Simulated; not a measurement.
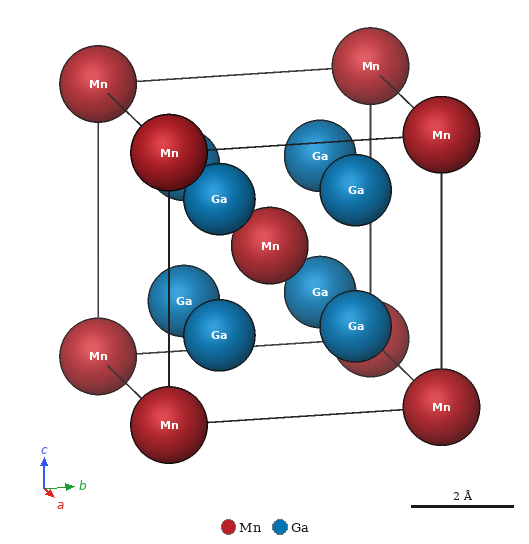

View slightly off an axis, drawn as a spheres-only model. Thin lines show the conventional unit cell, with boundary atoms drawn in all their periodic places.

The lattice constants are a = 5.544 Å, b = 5.544 Å, c = 5.544 Å, α = 90.00°, β = 90.00°, γ = 90.00°.

The composition is MnGa4.

**Give the crystal system and centring.**

Body-centred cubic.

**Determine the space group.**

Im-3m (No. 229), with Mn on 2a and Ga on 8c.

The structure comes from a structure listed in the Materials Project. Earlier steps of the study, as a rule a relaxation of our own, may have changed the cell and positions, so they can lie some per cent off the listed ones. It was run through an electronic-structure code as a DFT input.

Run time: a run of the PBE single point behind this (5 atoms in its input) took 30 s (wall time) on one thread of Arm Neoverse N1, with a peak memory of 0.41 GiB. The host was shared, so the time is rough. The program was a development build.
